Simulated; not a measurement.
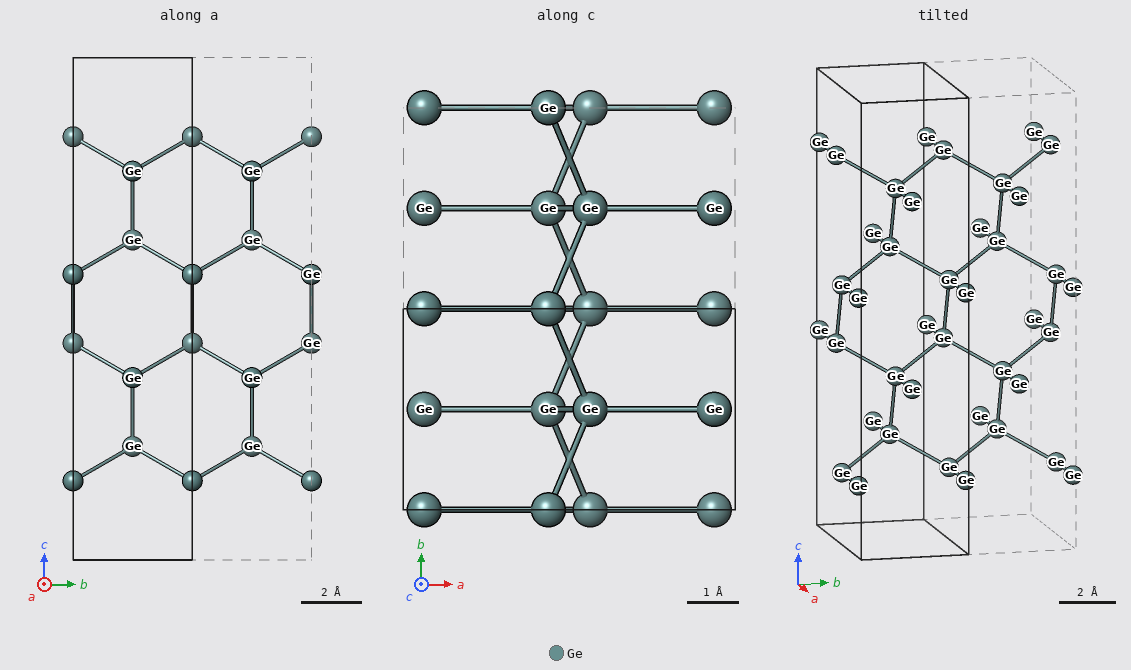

Ball-and-stick drawing of the structure, looking along the a axis, along the c axis and slightly off an axis. The picture spans 1×2×1 cells, one conventional unit cell being drawn with solid lines.

Caption:

- The element is germanium.
- It takes space group Pmma (No. 51) on a primitive orthorhombic lattice.
- The cell holds 16 atoms.
- By contacts within bonding range, the coordination numbers are Ge 3 to 4 (mean 3.8).
- The contacts within bonding distance build Ge layers parallel to (001).

Provenance: a structure listed in the Materials Project. The crystal was then opened or pressed together across a cut. The program was used for an electronic-structure calculation on it.

Run time: the PBEsol single point behind this (16 atoms in its input) took 2.7 min on 2 threads of virtual AMD Turin (Zen 5), with a peak memory of 3.2 GiB. The host was shared, and the program was a development build.
